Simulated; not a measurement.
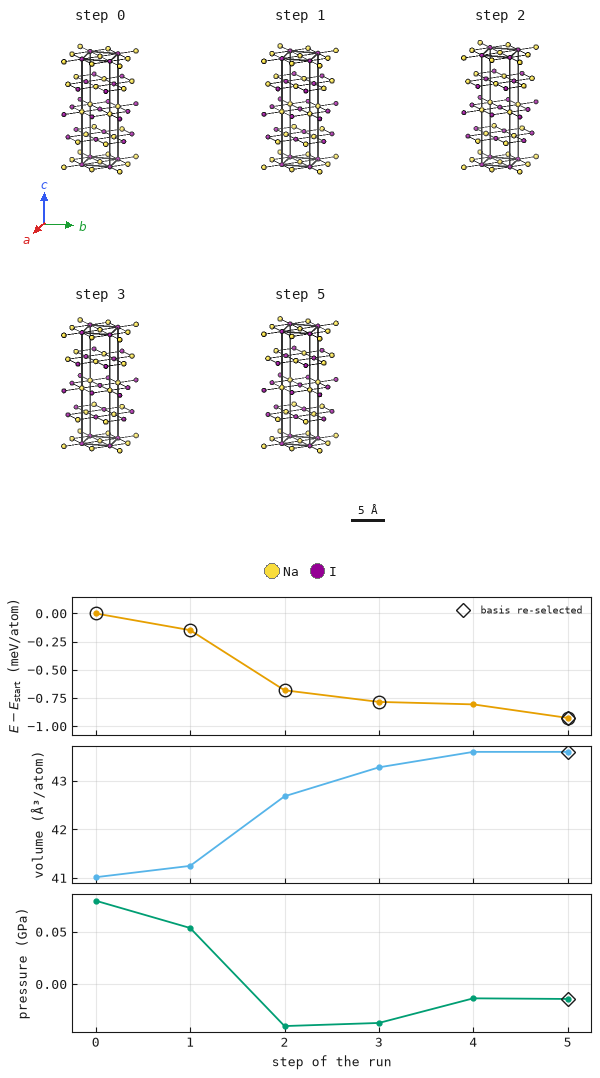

Frames of a relaxation of solid NaI (built on the database_141 type), marked on the history of the run. Style: ball-and-stick. Shown: the conventional cell (2 times the calculation's cell), slightly off an axis. Lengths and directions refer to the drawn axes.

Case: structure listed in a database for this formula (I4_1/amd, No. 141).

Level of theory: DFT PBE, scalar-relativistic, plane waves, PAW. Settings: plane-wave cutoff 420 eV; k-point mesh 8 × 8 × 8; occupations gaussian; smearing width 0.02 eV; no spin polarisation; cell and atoms relaxed; force threshold 0.01 eV/Å; at most 80 steps.

What happens along the run?

The atoms keep their places relative to the cell (all moves are under 0.005 Å). Cell: a = b 4.429 → 4.431 Å (0.0 %), c 16.728 → 17.764 Å (+6.2 %). Volume +6.3 %. The space group stays I4_1/amd (No. 141). Over 4 accepted moves (5 points after the start) the energy falls by 0.9 meV per atom. All forces vanish by symmetry, so only the cell relaxes. Pressure: 0.08 GPa at the start and −0.01 GPa at the end. The SCF was repeated once at an unchanged geometry on a basis and grid sized afresh for the cell, which shifted the energy by 0.1 meV per atom at most. Energy changes below include the shifts from bases selected anew. From step 0 to 1: volume +0.6 %, energy −0.1 meV per atom. From step 1 to 2: volume +3.5 %, energy −0.5 meV per atom. From step 2 to 3: volume +1.4 %, energy −0.1 meV per atom. From step 3 to 5: volume +0.7 %, energy −0.1 meV per atom.

Timing: the PBE cell relaxation behind this (4 atoms in its input) took 1.9 min on one thread of Intel Xeon Platinum 8175M (Skylake/Cascade Lake), with a peak memory of 0.62 GiB. Command: `dft run input.yaml --threads 1 --pin off --max-ram 2560MiB --backend cpu --events-out ev --progress --plain --runs-dir out`. The host was shared with other jobs. The program was a development build.
